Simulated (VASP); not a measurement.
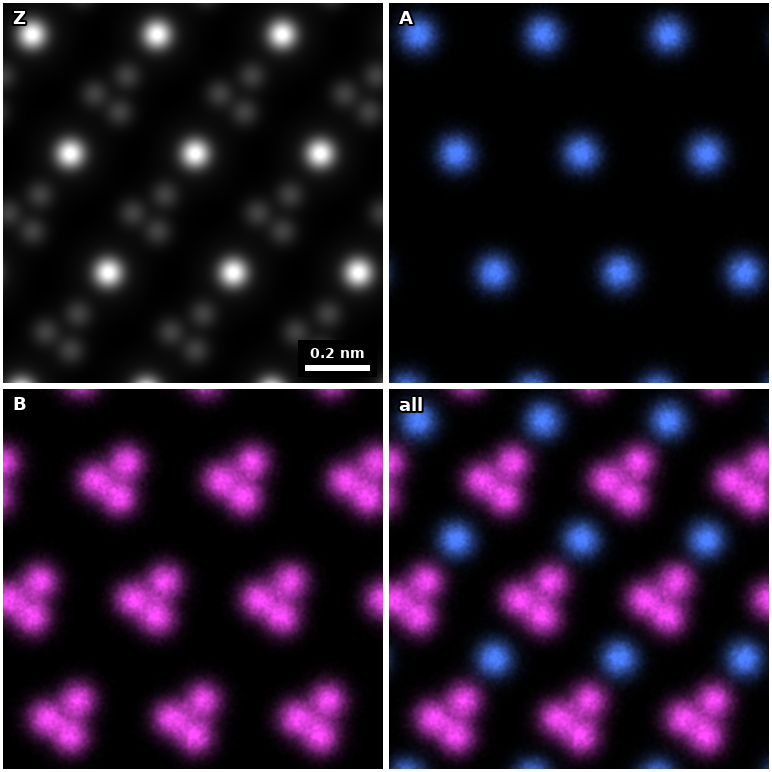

HgTe (P3_121, No. 152) along [121]. Panel Z: Simulated incoherent Z contrast: every atom adds Z^1.7 spread by a probe of 0.65 Å full width; channelling and multiple scattering are left out. The probe carries 25 % of its weight in a tail 2.5 times as wide. The display is stretched by a gamma of 0.8; percentages refer to the linear signal. The other panels are simulated element maps (the number of atoms of one element along the beam, blurred by 0.9 Å, with counting noise; each on its own scale, no channelling); the last overlays them. Atomic positions: a cell listed in the Materials Project, as set up for an electronic-structure calculation.

```
Hg Te
1.0
     4.65544    0.00000    0.00000
    -2.32772    4.03173    0.00000
     0.00000    0.00000   10.42319
Hg Te
3 3
Direct
  0.68386 0.00000 0.33333
  0.00000 0.68386 0.66667
  0.31614 0.31614 0.00000
  0.51443 0.00000 0.83333
  0.00000 0.51443 0.16667
  0.48557 0.48557 0.50000
```

Which element does each lettered map show?

A: Hg, B: Te. The projected cell (3.95 × 3.95 Å, 108°) holds 4 columns: 3 of Te and 1 of Hg. No column is shared by two of the mapped elements.

Cost: the PBEsol single point behind this (6 atoms in its input) took 43 s of wall time on 2 MPI ranks of Intel Xeon 6975P-C (Granite Rapids). Launch command: `mpirun -np 2 vasp_std > vasp.out`. The host was shared with other jobs.
